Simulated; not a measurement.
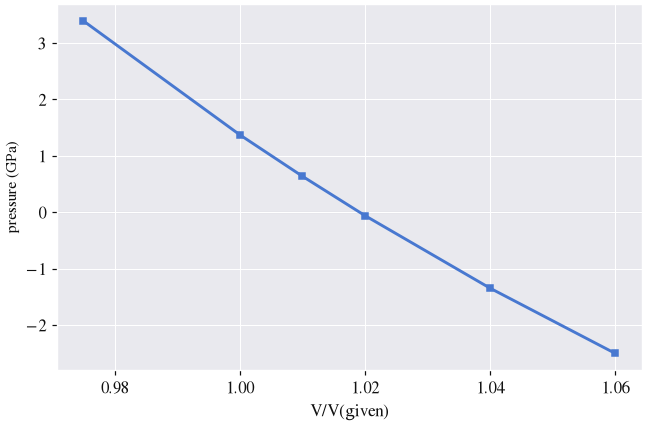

Plotted: pressure against V/V(given).

Method: periodic Kohn-Sham DFT of a crystal at fixed atoms, scaled to the stated factor times the given cell; pressure positive in compression. Level: PBE.

For which of these solids was it computed?
A. Ti, Fm-3m (No. 225), 16.7 Å³/atom
B. ZnS, F-43m (No. 216), 19.8 Å³/atom
C. CdTe, P3_121 (No. 152), 32.4 Å³/atom
D. AlN, Fm-3m (No. 225), 7.7 Å³/atom

B, ZnS: pressure from −2.503 GPa to 3.396 GPa. The others give: AlN, pressure from 7.3 GPa to 49.7 GPa; Ti, pressure from −2.0 GPa to 12.9 GPa; CdTe, pressure from −2.130 GPa to 1.541 GPa.

For AlN, limits of the calculation: the volumes run don't bracket the minimum of the energy, so any equilibrium value is extrapolated.

For CdTe, limits of the calculation: field gradient without spin-orbit coupling on heavy atoms; no spin-orbit coupling on heavy atoms; small gap, it may come from the mesh; shape and atomic fractions are frozen while scaling, which makes layered, chain and framework solids too stiff.

Timing: 35 timed runs behind this took 0.82 to 20 s of wall time each (median 1.4 s), on 1 to 2 threads of Arm Neoverse V2 or Intel Xeon 6975P-C (Granite Rapids). The hosts were shared, so the times are rough. The program was a development build.
